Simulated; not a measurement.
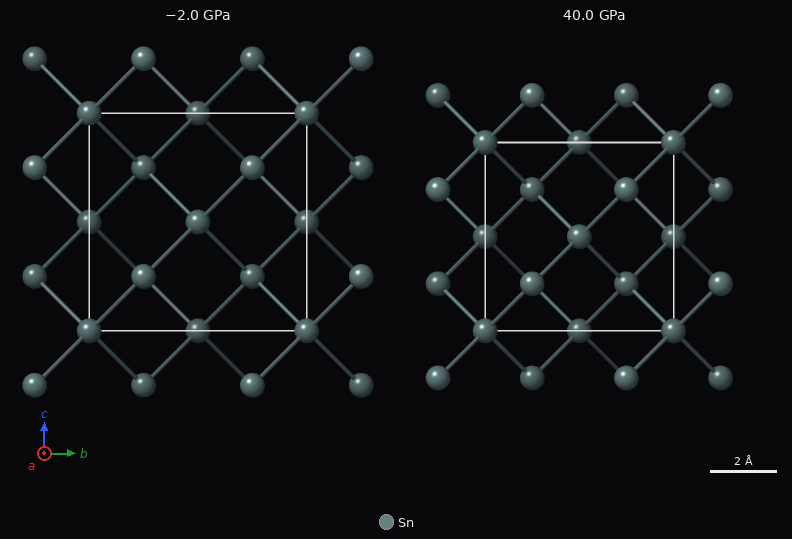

A crystal of Sn (set up in Fd-3m), relaxed (cell and atoms) at several target pressures. The picture shows the first and the last member. A ball-and-stick model of the conventional cell (4 times the calculation's cell), seen along the a axis. Lengths and directions refer to the drawn axes.

Computed with an electronic-structure code: DFT r2SCAN, scalar-relativistic, plane waves, PAW. Settings: plane-wave cutoff 500 eV; k-point mesh 12 × 12 × 12; occupations gaussian; smearing width 0.1 eV; no spin polarisation; cell and atoms relaxed; force threshold 0.008 eV/Å.

| pressure (GPa) | volume (Å³/atom) | a (Å) |
| --- | --- | --- |
| −2.0 | 37.354 | 6.686 |
| 0.0 | 35.361 | 6.565 |
| 2.0 | 33.958 | 6.477 |
| 5.0 | 32.248 | 6.366 |
| 10.0 | 30.195 | 6.228 |
| 20.0 | ? | ? |
| 40.0 | 24.222 | 5.787 |

Estimate the missing row from the others, and compare with the calculation.

Murnaghan's form V = V₀(1 + B′P/B₀)^(−1/B′), with V₀ = 35.361 Å³ from the row at zero pressure, fits the other rows with B₀ = 43.6 GPa and B′ = 4.18 (largest miss 0.146 Å³). At 20.0 GPa it gives 35.361 × (1 + 4.18 × 20.0/43.6)^(−1/4.18) = 27.370 Å³ per atom. The calculation gives 27.479 Å³/atom (a = 6.035 Å). The estimate is 0.109 Å³/atom too low. From the first member to the last: Sn–Sn 2.895 → 2.506 Å.

The whole series:

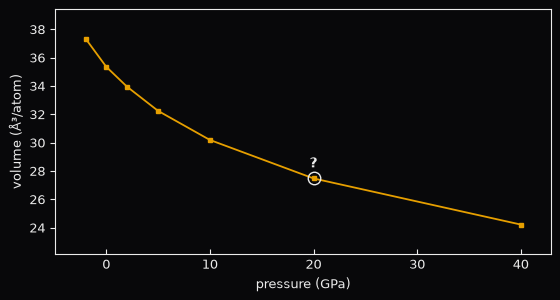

Whether another phase lies lower wasn't checked.

Timing: 7 of the runs behind this (inputs of 2 atoms) took 38 to 92 s of wall time each (median 80 s), on one thread of Arm Neoverse V2 or Intel Xeon at 2.5 GHz (Skylake/Cascade Lake). Of these: r2SCAN cell relaxation, 38 s. Launch command: `dft run input.yaml --threads 1 --pin off --max-ram 2560MiB --backend cpu --events-out ev --progress --plain --runs-dir out`. The hosts were shared, and the program was a development build.
